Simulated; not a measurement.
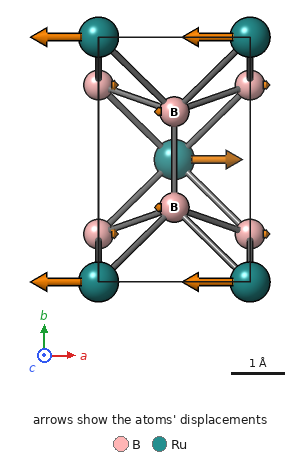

The lowest optical mode of solid B2Ru, space group Pmmn (No. 59), at the zone centre. The orange arrows give the relative displacements of the atoms. Style: ball-and-stick. Shown: the cell of the calculation, along the c axis.

Level of theory: DFT PBE, scalar-relativistic, plane waves, PAW. Settings: plane-wave cutoff 420 eV; k-point mesh 14 × 8 × 10; occupations fermi dirac; smearing width 0.15 eV; no spin polarisation.

The frequencies depend somewhat on the k-mesh and the smearing.

**Is this crystal at a minimum with respect to the drawn distortion?**

Yes: this softest mode has a real frequency, and so have all others here. That speaks for this wave vector alone: the rest of the zone wasn't checked in this run. This is the B₂g mode at 137 cm⁻¹, the lowest optical level, Raman-active by symmetry. All motion is along a; atoms of one kind move against one another, with no net shift of any sublattice; the kinetic energy is shared as Ru 99 %, B 1 %.

The PBE phonon run behind this took 12 min on one thread of Intel Xeon at 2.5 GHz (Skylake/Cascade Lake), with a peak memory of 1.7 GiB. Launch command: `dft run input.yaml --threads 1 --pin off --max-ram 2560MiB --backend cpu --events-out ev --progress --plain --runs-dir out`. The host was shared with other jobs. The program was a development build.
